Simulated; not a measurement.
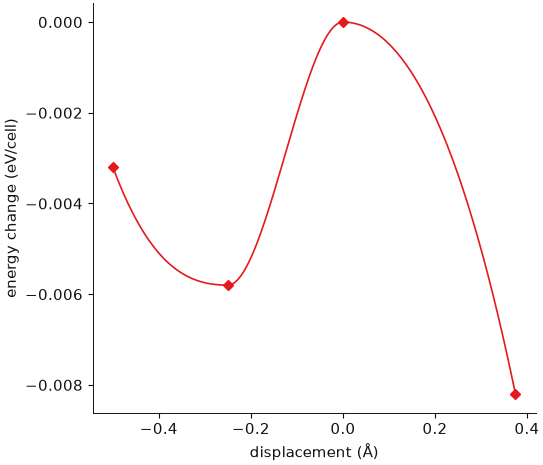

The plot gives the computed energy change against displacement.

Calculation: all atoms of one element of a crystal moved along a line, all else fixed, by plane-wave density functional theory with PAW datasets, free energies less that of the undisturbed cell, pressure positive in compression; scalar-relativistic. Level: PBEsol, no spin polarisation.

For which of these solids was it computed?
A. LiF, P6_3mc (No. 186), 9.8 Å³/atom, moved element F, direction [0.0, 0.0, 1.0]
B. ZnCu, Cmmm (No. 65), 13.1 Å³/atom, moved element Cu, direction [0.0, 1.0, 0.0]
C. MgBr₂, P-3m1 (No. 164), 26.2 Å³/atom, moved element Mg, direction [-0.70566, -0.40741, 0.57971]

Answer. B, ZnCu: energy change from −0.0082 eV/cell to 0.0000 eV/cell. The others give: LiF, energy change from 0.0000 eV/cell to 0.5559 eV/cell; MgBr₂, energy change from 0.0000 eV/cell to 0.0859 eV/cell.

For LiF, limits of the calculation: odd k mesh can miss points on the zone edge; reference crystal is not relaxed.

For MgBr₂, limits of the calculation: odd k mesh can miss points on the zone edge; reference crystal is not relaxed.

For ZnCu, limits of the calculation: reference crystal is not relaxed.

Timing: 23 of the runs behind this (PBEsol single point; inputs of 2 to 4 atoms) took 2.7 to 33 s of wall time each (median 12 s), on one thread of Arm Neoverse V1 (where recorded). Launch command of the longest: `dft run input.yaml --threads 1 --pin off --max-ram 1228MiB --backend cpu --events-out ev --progress --plain --runs-dir out`. Some hosts were shared, and the program was a development build.
